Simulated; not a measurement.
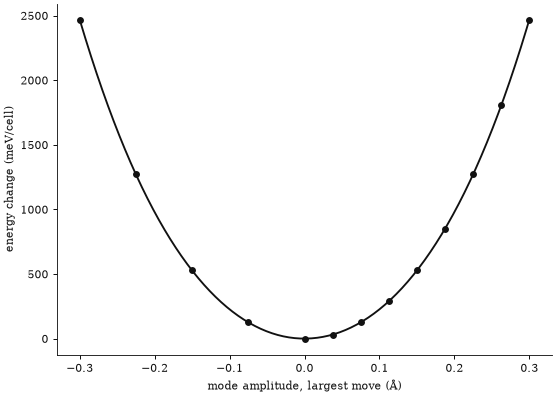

The picture above shows the energy change against mode amplitude.

How it was computed, with an electronic-structure code: a normal mode of the cell frozen into a crystal at growing amplitude, by plane-wave density functional theory with PAW datasets, free energies less that of the undisturbed cell, pressure positive in compression; scalar-relativistic. Level: PBE, no spin polarisation.

Q: For which of these solids was it computed?
A. ZnS, P6_3mc (No. 186), 20.2 Å³/atom
B. CoSi₂, Fm-3m (No. 225), 12.8 Å³/atom
C. W₃N₄, Pm-3m (No. 221), 10.7 Å³/atom

A: B, CoSi₂: energy change from 0.0 meV/cell to 2468.8 meV/cell. The others give: W₃N₄, energy change from −221.4 meV/cell to 0.0 meV/cell; ZnS, energy change from 0.0 meV/cell to 488.0 meV/cell.

For CoSi₂, limits of the calculation: no spin polarisation, a magnetic state may lie lower.

Timing: 27 of the runs behind this (PBE single point; inputs of 3 to 8 atoms) took 5.2 to 63 s of wall time each (median 37 s), on 1 to 2 threads of various AMD EPYC and Intel Xeon processors. The hosts were shared with other jobs. The program was a development build.
